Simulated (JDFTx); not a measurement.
## Geometry relaxation, with input and output: Ti (part 2 of 2)

The same run, continued: Ti (P6₃/mmc, 2 atoms in the cell); Kohn-Sham DFT of a periodic cell, PBE, unnamed-code-NC-PBE, no spin polarisation (JDFTx 1.7.0 (patched build)); cutoff 1170.09 eV, 5×5×3 k-mesh, fermi-dirac of 0.05 eV. The structure derives from an entry of the Crystallography Open Database.

Geometry of the input (Å; fractional positions):
```
2.9500  0.0000  0.0000
-1.4750  2.5548  0.0000
0.0000  0.0000  4.6800
Ti 0.6667  0.3333  0.7500
Ti 0.3333  0.6667  0.2500
```

### Output, continued
```
Setting wave functions to eigenvectors of Hamiltonian
# Lattice vectors:
R =
[      5.55688     -2.77844            0  ]
[            0       4.8124            0  ]
[            0            0      8.75966  ]
unit cell volume = 234.25

# Strain tensor in Cartesian coordinates:
[  -0.00319523            0            0  ]
[            0  -0.00319523            0  ]
[            0            0  -0.00952717  ]

# Stress tensor in Cartesian coordinates [Eh/a0^3]:
[ -1.65153e-05            0            0  ]
[            0 -1.65153e-05            0  ]
[            0            0  2.50067e-05  ]

# Ionic positions in cartesian coordinates:
ion Ti   2.778439810049528   1.604132972286604   6.569745594055068 1
ion Ti   0.000000000000000   3.208265944573210   2.189915198018356 1

# Forces in Cartesian coordinates:
force Ti   0.000000000000000  -0.000000000000000  -0.000000000000000 1
force Ti  -0.000000000000000  -0.000000000000000  -0.000000000000000 1

# Energy components:
   Eewald =      -84.9875310571992912
       EH =       24.4297487007871368
     Eloc =      -89.2647658261209216
      Enl =        0.6333475355042464
      Exc =      -17.4967955754095286
 Exc_core =        2.0835971837696556
       KE =       47.7414962942226779
-------------------------------------
     Etot =     -116.8609027444460082
       TS =        0.0008391640361849
-------------------------------------
        F =     -116.8617419084821876

LatticeMinimize: Iter:   2  F: -116.861741908482188  |grad|_K:  1.293e-03  alpha:  1.000e+00  linmin: -3.827e-01

#--- Lowdin population analysis ---
# oxidation-state Ti +0.126 +0.126

-------- Electronic minimization -----------
Will mix electronic density at each iteration.
	FillingsUpdate:  mu: +0.491516488  nElectrons: 24.000000
	FillingsUpdate:  mu: +0.491048408  nElectrons: 24.000000
SCF: Cycle:  0   F: -116.861763167944630   dF: -2.850e-05   |Residual|: 6.520e-04   |deigs|: 2.026e-06
	FillingsUpdate:  mu: +0.491063992  nElectrons: 24.000000
SCF: Cycle:  1   F: -116.861763416844511   dF: -2.489e-07   |Residual|: 2.344e-04   |deigs|: 2.220e-05
	FillingsUpdate:  mu: +0.491068416  nElectrons: 24.000000
[... 8 further cycles ...]
SCF: Cycle: 10   F: -116.861763646117907   dF: -6.652e-10   |Residual|: 1.027e-05   |deigs|: 8.578e-07
	FillingsUpdate:  mu: +0.491059023  nElectrons: 24.000000
SCF: Cycle: 11   F: -116.861763646687095   dF: -5.692e-10   |Residual|: 1.235e-05   |deigs|: 9.623e-08
SCF: Converged (|Delta E|<1.000000e-09 for 2 iters).

Setting wave functions to eigenvectors of Hamiltonian
# Lattice vectors:
R =
[      5.56546     -2.78273            0  ]
[            0      4.81983            0  ]
[            0            0      8.73911  ]
unit cell volume = 234.423

# Strain tensor in Cartesian coordinates:
[  -0.00165629            0            0  ]
[            0  -0.00165629            0  ]
[            0            0   -0.0118504  ]

# Stress tensor in Cartesian coordinates [Eh/a0^3]:
[ -9.22051e-06            0            0  ]
[            0 -9.22051e-06            0  ]
[            0            0  2.02394e-05  ]

# Ionic positions in cartesian coordinates:
ion Ti   2.782729393530676   1.606609564464283   6.554335490273210 1
ion Ti  -0.000000000000000   3.213219128928567   2.184778496757736 1

# Forces in Cartesian coordinates:
force Ti  -0.000000000000000   0.000000000000000   0.000000000000000 1
force Ti   0.000000000000000   0.000000000000000   0.000000000000000 1

# Energy components:
   Eewald =      -84.9632765930185627
       EH =       24.4424135572351737
     Eloc =      -89.3008006499244686
      Enl =        0.6331772405142473
      Exc =      -17.4963072398892301
 Exc_core =        2.0835971848826191
       KE =       47.7402658851533204
-------------------------------------
     Etot =     -116.8609306150468967
       TS =        0.0008330316402050
-------------------------------------
        F =     -116.8617636466870948

LatticeMinimize: Iter:   3  F: -116.861763646687095  |grad|_K:  9.107e-04  alpha:  1.000e+00  linmin: -9.843e-01

#--- Lowdin population analysis ---
# oxidation-state Ti +0.126 +0.126

-------- Electronic minimization -----------
Will mix electronic density at each iteration.
	FillingsUpdate:  mu: +0.491059023  nElectrons: 24.000000
	FillingsUpdate:  mu: +0.491086723  nElectrons: 24.000000
SCF: Cycle:  0   F: -116.861782325651845   dF: -1.057e-04   |Residual|: 1.159e-03   |deigs|: 7.536e-06
	FillingsUpdate:  mu: +0.491135685  nElectrons: 24.000000
SCF: Cycle:  1   F: -116.861783169840351   dF: -8.442e-07   |Residual|: 4.136e-04   |deigs|: 6.767e-05
	FillingsUpdate:  mu: +0.491160684  nElectrons: 24.000000
[... 11 further cycles ...]
SCF: Cycle: 13   F: -116.861783986987604   dF: -4.429e-10   |Residual|: 5.081e-06   |deigs|: 1.003e-06
	FillingsUpdate:  mu: +0.491159302  nElectrons: 24.000000
SCF: Cycle: 14   F: -116.861783987254100   dF: -2.665e-10   |Residual|: 8.945e-06   |deigs|: 6.555e-07
SCF: Converged (|Delta E|<1.000000e-09 for 2 iters).

Setting wave functions to eigenvectors of Hamiltonian
# Lattice vectors:
R =
[      5.57885     -2.78942            0  ]
[            0      4.83142            0  ]
[            0            0      8.69416  ]
unit cell volume = 234.34

# Strain tensor in Cartesian coordinates:
[  0.000745244            0            0  ]
[            0  0.000745244            0  ]
[            0            0   -0.0169339  ]

# Stress tensor in Cartesian coordinates [Eh/a0^3]:
[ -1.96637e-06            0            0  ]
[            0 -1.96637e-06            0  ]
[            0            0  2.68536e-06  ]

# Ionic positions in cartesian coordinates:
ion Ti   2.789423286459887   1.610474285349087   6.520617117364145 1
ion Ti   0.000000000000000   3.220948570698175   2.173539039121382 1

# Forces in Cartesian coordinates:
force Ti  -0.000000000000000  -0.000000000000000  -0.000000000000000 1
force Ti   0.000000000000000  -0.000000000000000  -0.000000000000000 1

# Energy components:
   Eewald =      -84.9658088407232270
       EH =       24.4436930846305316
     Eloc =      -89.3002726654157897
      Enl =        0.6328670907308553
      Exc =      -17.4967261843208490
 Exc_core =        2.0835971635554777
       KE =       47.7416801052709516
-------------------------------------
     Etot =     -116.8609702462720747
       TS =        0.0008137409820237
-------------------------------------
        F =     -116.8617839872540998

LatticeMinimize: Iter:   4  F: -116.861783987254100  |grad|_K:  1.462e-04  alpha:  1.000e+00  linmin: -9.762e-01

#--- Lowdin population analysis ---
# oxidation-state Ti +0.126 +0.126

-------- Electronic minimization -----------
Will mix electronic density at each iteration.
	FillingsUpdate:  mu: +0.491159302  nElectrons: 24.000000
	FillingsUpdate:  mu: +0.490932075  nElectrons: 24.000000
SCF: Cycle:  0   F: -116.861784331794510   dF: -3.337e-06   |Residual|: 1.745e-04   |deigs|: 2.474e-07
	FillingsUpdate:  mu: +0.490932845  nElectrons: 24.000000
SCF: Cycle:  1   F: -116.861784412571126   dF: -8.078e-08   |Residual|: 6.708e-05   |deigs|: 4.023e-06
	FillingsUpdate:  mu: +0.490932843  nElectrons: 24.000000
[... 5 further cycles ...]
SCF: Cycle:  7   F: -116.861784471135081   dF: -9.152e-10   |Residual|: 6.925e-06   |deigs|: 5.805e-08
	FillingsUpdate:  mu: +0.490931508  nElectrons: 24.000000
SCF: Cycle:  8   F: -116.861784471792092   dF: -6.570e-10   |Residual|: 1.128e-05   |deigs|: 1.831e-07
SCF: Converged (|Delta E|<1.000000e-09 for 2 iters).

Setting wave functions to eigenvectors of Hamiltonian
# Lattice vectors:
R =
[      5.58203     -2.79102            0  ]
[            0      4.83418            0  ]
[            0            0      8.68744  ]
unit cell volume = 234.427

# Strain tensor in Cartesian coordinates:
[   0.00131666            0            0  ]
[            0   0.00131666            0  ]
[            0            0   -0.0176937  ]

# Stress tensor in Cartesian coordinates [Eh/a0^3]:
[  8.24027e-07            0            0  ]
[            0  8.24027e-07            0  ]
[            0            0  1.04128e-06  ]

# Ionic positions in cartesian coordinates:
ion Ti   2.791016020807061   1.611393850953223   6.515577320609516 1
ion Ti  -0.000000000000000   3.222787701906447   2.171859106869839 1

# Forces in Cartesian coordinates:
force Ti   0.000000000000000  -0.000000000000000   0.000000000000000 1
force Ti  -0.000000000000000   0.000000000000000   0.000000000000000 1

# Energy components:
   Eewald =      -84.9539293823604709
       EH =       24.4497211861588646
     Eloc =      -89.3176678561839026
      Enl =        0.6328451768959853
      Exc =      -17.4964618376193286
 Exc_core =        2.0835971682572829
       KE =       47.7409216675191530
-------------------------------------
     Etot =     -116.8609738773324125
       TS =        0.0008105944596818
-------------------------------------
        F =     -116.8617844717920917

LatticeMinimize: Iter:   5  F: -116.861784471792092  |grad|_K:  5.912e-05  alpha:  1.000e+00  linmin:  7.798e-02

#--- Lowdin population analysis ---
# oxidation-state Ti +0.126 +0.126

-------- Electronic minimization -----------
Will mix electronic density at each iteration.
	FillingsUpdate:  mu: +0.490931508  nElectrons: 24.000000
	FillingsUpdate:  mu: +0.491248525  nElectrons: 24.000000
SCF: Cycle:  0   F: -116.861784424579653   dF: -4.967e-07   |Residual|: 4.897e-05   |deigs|: 5.760e-08
	FillingsUpdate:  mu: +0.491255319  nElectrons: 24.000000
SCF: Cycle:  1   F: -116.861784449688685   dF: -2.511e-08   |Residual|: 3.687e-05   |deigs|: 1.024e-05
	FillingsUpdate:  mu: +0.491268421  nElectrons: 24.000000
[... 2 further cycles ...]
SCF: Cycle:  4   F: -116.861784459739283   dF: -6.867e-10   |Residual|: 3.700e-06   |deigs|: 5.572e-06
	FillingsUpdate:  mu: +0.491267966  nElectrons: 24.000000
SCF: Cycle:  5   F: -116.861784460201847   dF: -4.626e-10   |Residual|: 5.099e-06   |deigs|: 1.440e-06
SCF: Converged (|Delta E|<1.000000e-09 for 2 iters).

Setting wave functions to eigenvectors of Hamiltonian
LatticeMinimize: 	Wolfe criterion not satisfied: alpha: 1  (E-E0)/|gdotd0|: 0.0904879  gdotd/gdotd0: -1.13226 (taking cubic step)

-------- Electronic minimization -----------
Will mix electronic density at each iteration.
	FillingsUpdate:  mu: +0.491267966  nElectrons: 24.000000
	FillingsUpdate:  mu: +0.491095237  nElectrons: 24.000000
SCF: Cycle:  0   F: -116.861784495445335   dF: -1.470e-07   |Residual|: 2.692e-05   |deigs|: 2.428e-08
	FillingsUpdate:  mu: +0.491091433  nElectrons: 24.000000
SCF: Cycle:  1   F: -116.861784504648057   dF: -9.203e-09   |Residual|: 2.037e-05   |deigs|: 5.749e-06
	FillingsUpdate:  mu: +0.491083468  nElectrons: 24.000000
SCF: Cycle:  2   F: -116.861784506329911   dF: -1.682e-09   |Residual|: 1.436e-05   |deigs|: 1.215e-05
	FillingsUpdate:  mu: +0.491085629  nElectrons: 24.000000
SCF: Cycle:  3   F: -116.861784507181468   dF: -8.516e-10   |Residual|: 4.839e-06   |deigs|: 3.356e-06
	FillingsUpdate:  mu: +0.491083893  nElectrons: 24.000000
SCF: Cycle:  4   F: -116.861784507319015   dF: -1.375e-10   |Residual|: 3.840e-06   |deigs|: 2.541e-06
SCF: Converged (|Delta E|<1.000000e-09 for 2 iters).

Setting wave functions to eigenvectors of Hamiltonian
# Lattice vectors:
R =
[      5.58157     -2.79078            0  ]
[            0      4.83378            0  ]
[            0            0      8.68652  ]
unit cell volume = 234.363

# Strain tensor in Cartesian coordinates:
[   0.00123367            0            0  ]
[            0   0.00123367            0  ]
[            0            0   -0.0177979  ]

# Stress tensor in Cartesian coordinates [Eh/a0^3]:
[  1.31086e-07            0            0  ]
[            0  1.31086e-07            0  ]
[            0            0  2.10751e-07  ]

# Ionic positions in cartesian coordinates:
ion Ti   2.790784689049882   1.611260291500938   6.514886315491514 1
ion Ti   0.000000000000000   3.222520583001876   2.171628771830505 1

# Forces in Cartesian coordinates:
force Ti   0.000000000000000   0.000000000000000  -0.000000000000000 1
force Ti   0.000000000000000   0.000000000000000  -0.000000000000000 1

# Energy components:
   Eewald =      -84.9616023412007024
       EH =       24.4462030204270668
     Eloc =      -89.3069391467587224
      Enl =        0.6327984167449949
      Exc =      -17.4966890385608416
 Exc_core =        2.0835971688068899
       KE =       47.7416575604339428
-------------------------------------
     Etot =     -116.8609743601073490
       TS =        0.0008101472116723
-------------------------------------
        F =     -116.8617845073190153

LatticeMinimize: Iter:   6  F: -116.861784507319015  |grad|_K:  1.061e-05  alpha:  4.520e-01  linmin: -9.935e-01
LatticeMinimize: Converged (|Delta F|<1.000000e-06 for 2 iters).

#--- Lowdin population analysis ---
# oxidation-state Ti +0.126 +0.126

Dumping 'run.eigStats' ...
	eMin: -1.596226 at state 0 ( [ +0.000000 +0.000000 +0.000000 ] spin 0 )
	HOMO: +0.489577 at state 3 ( [ +0.000000 +0.200000 +0.333333 ] spin 0 )
	mu  : +0.491084
	LUMO: +0.494794 at state 1 ( [ +0.000000 +0.000000 +0.333333 ] spin 0 )
	eMax: +0.619099 at state 6 ( [ +0.200000 +0.200000 +0.000000 ] spin 0 )
	HOMO-LUMO gap: +0.005218
	Optical gap  : +0.015296 at state 9 ( [ +0.200000 +0.400000 +0.333333 ] spin 0 )
Done!
```

### Trajectory as extended XYZ (Å, eV, eV/Å), 7 frames, from step=0 to step=6
```
2
Lattice="2.9500 0.0000 0.0000 -1.4750 2.5548 0.0000 0.0000 0.0000 4.6800" Properties=species:S:1:pos:R:3:forces:R:3 step=0 energy=-3179.96586
Ti    1.4750    0.8516    3.5100    0.0000   0.0000   0.0000
Ti    0.0000    1.7032    1.1700    0.0000   0.0000   0.0000
2
Lattice="2.9480 0.0000 0.0000 -1.4740 2.5530 0.0000 0.0000 0.0000 4.6718" Properties=species:S:1:pos:R:3:forces:R:3 step=1 energy=-3179.96715
Ti    1.4740    0.8510    3.5038    0.0000   0.0000   0.0000
Ti    0.0000    1.7020    1.1679    0.0000   0.0000   0.0000
2
Lattice="2.9406 0.0000 0.0000 -1.4703 2.5466 0.0000 0.0000 0.0000 4.6354" Properties=species:S:1:pos:R:3:forces:R:3 step=2 energy=-3179.97000
Ti    1.4703    0.8489    3.4766    0.0000   0.0000   0.0000
Ti    0.0000    1.6977    1.1589    0.0000   0.0000   0.0000
2
Lattice="2.9451 0.0000 0.0000 -1.4726 2.5505 0.0000 0.0000 0.0000 4.6245" Properties=species:S:1:pos:R:3:forces:R:3 step=3 energy=-3179.97059
Ti    1.4726    0.8502    3.4684    0.0000   0.0000   0.0000
Ti    0.0000    1.7004    1.1561    0.0000   0.0000   0.0000
2
Lattice="2.9522 0.0000 0.0000 -1.4761 2.5567 0.0000 0.0000 0.0000 4.6008" Properties=species:S:1:pos:R:3:forces:R:3 step=4 energy=-3179.97114
Ti    1.4761    0.8522    3.4506    0.0000   0.0000   0.0000
Ti    0.0000    1.7045    1.1502    0.0000   0.0000   0.0000
2
Lattice="2.9539 0.0000 0.0000 -1.4769 2.5581 0.0000 0.0000 0.0000 4.5972" Properties=species:S:1:pos:R:3:forces:R:3 step=5 energy=-3179.97115
Ti    1.4769    0.8527    3.4479    0.0000   0.0000   0.0000
Ti    0.0000    1.7054    1.1493    0.0000   0.0000   0.0000
2
Lattice="2.9536 0.0000 0.0000 -1.4768 2.5579 0.0000 0.0000 0.0000 4.5967" Properties=species:S:1:pos:R:3:forces:R:3 step=6 energy=-3179.97116
Ti    1.4768    0.8526    3.4475    0.0000   0.0000   0.0000
Ti    0.0000    1.7053    1.1492    0.0000   0.0000   0.0000
```

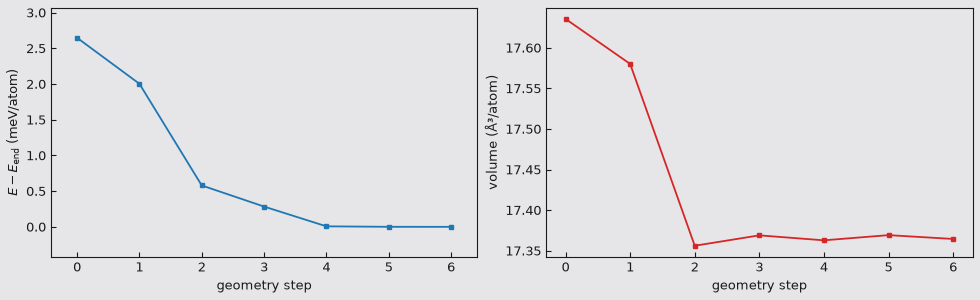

Fig. 1: Progress of the relaxation, step by step (steps are counted from 0).

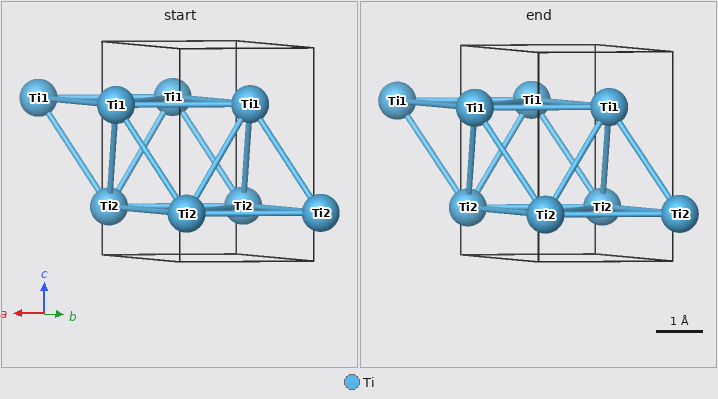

Fig. 2: Before (left) and after (right) the relaxation, at one scale (ball-and-stick view of the cell of the calculation, repeated 2 × 2 × 1, seen at an oblique angle). No atom moves by more than 0.005 Å relative to the cell. The volume changes by −1.5 %, with a = b 2.950 → 2.954 Å (+0.1 %), c 4.680 → 4.597 Å (−1.8 %). Among the contacts that change: Ti1–Ti2 2.894 → 2.862 Å. The space group stays P6_3/mmc (No. 194). After 6 geometry steps the energy has fallen by 2.6 meV per atom. All forces vanish by symmetry, so only the cell relaxes. (Atoms are counted from 1 in the order of the input.)

Command: `jdftx -c 1 -i Ti.in -o Ti.out`.
